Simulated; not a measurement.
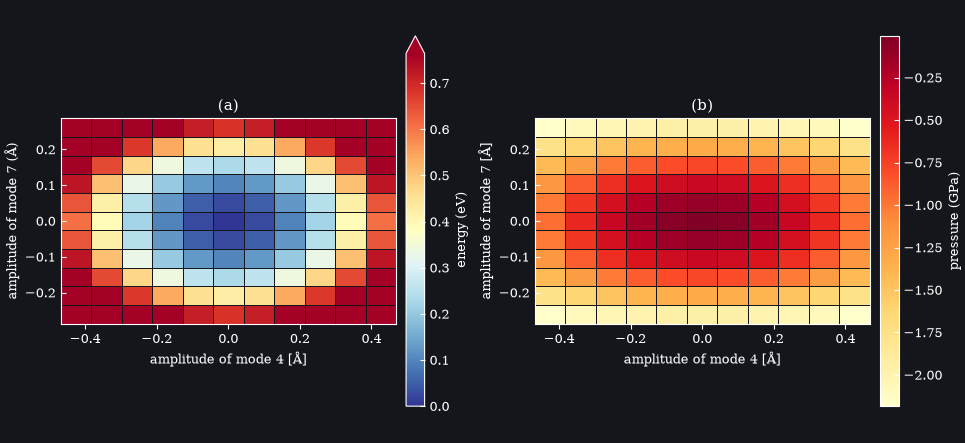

Si (I4/mmm, No. 139; 8 atoms in the cell). The energy is mapped over two normal modes frozen in (zone-centre modes of the 8-atom cell of this scan, which folds in the wave vector (0, 0, 1/2) of the primitive cell). Coordinates scanned: (1) amplitude of mode 4 (126 cm⁻¹), largest displacement; (2) amplitude of mode 7 (146 cm⁻¹), largest displacement. Nothing is relaxed (the cell and all other modes fixed). The grid has 11 × 11 points; 36 points were computed and 85 follow by symmetry. Points are written as (first, second). Energies: eV per cell, counted from the lowest grid point. The band gap closes in part of the range. Method: DFT PBE, scalar-relativistic, plane waves, PAW. Settings: cutoff 420 eV, k-mesh 10×10×4 in the order of the run's cell vectors, gaussian smearing 0.05 eV, no spin polarisation.

Panel (a) is the energy and panel (b) the computed pressure on the same grid.

The picture shows one coloured cell a grid point, one colour for all values above the top of the scale.

How does the pressure vary over the map, and what is it at the lowest grid point?

It runs from −2.18 GPa at (−0.426 Å, −0.261 Å) to 0.00 GPa at (0.000 Å, 0.000 Å). At the lowest grid point, (0.000 Å, 0.000 Å), it is 0.00 GPa.

PAW datasets: the set soft_1.

Timing: the run behind this (8 atoms in its input) needed 19 min on 2 threads of Arm Neoverse N1. Launch command: `dft run input.yaml --threads 2 --pin off --max-ram 4096MiB --backend cpu --events-out ev --progress --plain --runs-dir out`. The host was shared, so the time is rough. The program was a development build.
